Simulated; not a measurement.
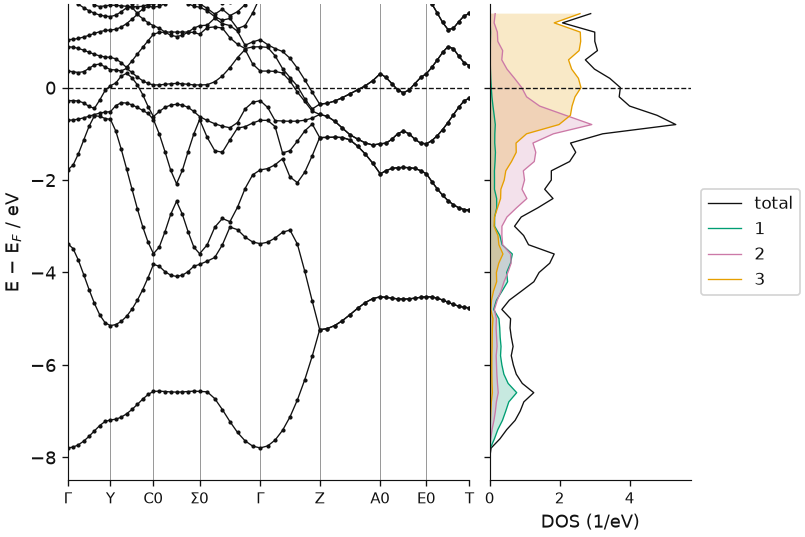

Band structure and density of states. Energies are counted from the Fermi level. The path runs straight from each named point to the next. The partial curves are projected on atomic shells.

Calculation on ScAl, space group Cmcm, 4 atoms in the cell; a = 5.68 Å, b = 5.68 Å, c = 3.77 Å, α = 90.00°, β = 90.00°, γ = 135.21°.

Method: DFT, PBEsol, all-electron LAPW, scalar-relativistic, no spin polarisation, 10×10×11 k mesh, Fermi-Dirac smearing of 0.05 eV.

Question: Assign each number in the legend. The candidates: Al 3p, Al 3s, Sc 3d.

Answer: 1 is Al 3s; 2 is Al 3p; 3 is Sc 3d.

Question: Does this material conduct, going by its bands?

Answer: A metal: 4 bands cross the Fermi level along this path.

Time and hardware: the run behind this (4 atoms in its input) needed 81 s of wall time on one thread (processor not recorded). The program was a development build.
